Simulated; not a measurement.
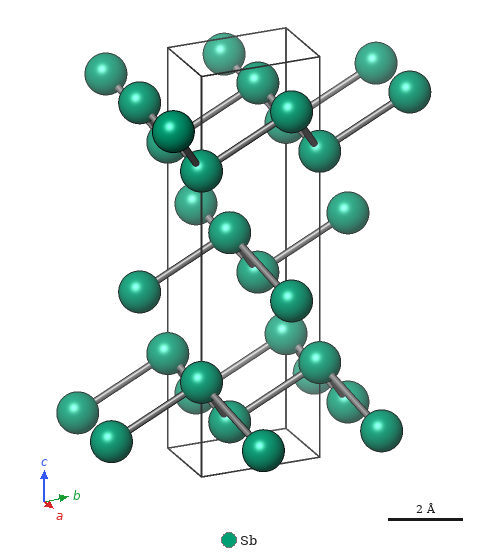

A ball-and-stick picture of a crystal structure, seen slightly off an axis. The lines enclose the conventional unit cell; boundary atoms appear with their images. The first bonded neighbours in the surrounding cells are also shown. Cell: a = 4.32 Å, b = 4.32 Å, c = 11.04 Å, α = 90.00°, β = 90.00°, γ = 120.00°.

Starting structure: a structure as deposited in the Crystallography Open Database. Earlier steps of the study may have refined or changed the cell and positions. It went into a calculation with the program.

Question: What is this?

Answer: The element is antimony. The atoms follow space group R-3m (No. 166); the Bravais lattice is rhombohedral (trigonal R). Its structure type: α-arsenic (A7) type. The cell holds six atoms. Going by the bonds shown, the numbers of neighbours are Sb 3.

Results below were computed with an electronic-structure code, DFT r2SCAN, scalar-relativistic, plane waves, PAW; the settings were plane waves up to 500 eV, k-points about 0.15 Å⁻¹ apart, Gaussian smearing of 0.1 eV, no spin polarisation.

Question: Metal or not?

Answer: No gap: in this calculation bands cross the Fermi level.

Question: Is the structure in equilibrium?

Answer: No. The largest force is 0.15 eV/Å, on Sb. The pressure is 1.6 GPa, so the cell would expand.

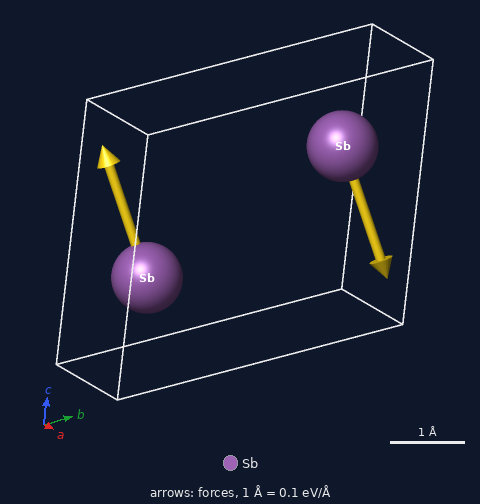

The forces as arrows. The run's cell of 2 atoms is drawn in a reduced setting, so axes and origin can differ from the first picture.

Timing: a run of the r2SCAN single point behind this (2 atoms in its input) took 95 s of wall time on one thread of Arm Neoverse V2. Command: `dft run input.yaml --threads 1 --pin off --max-ram 2560MiB --backend cpu --events-out ev --progress --plain --runs-dir out`. The host was shared, so the time is rough. The program was a development build.
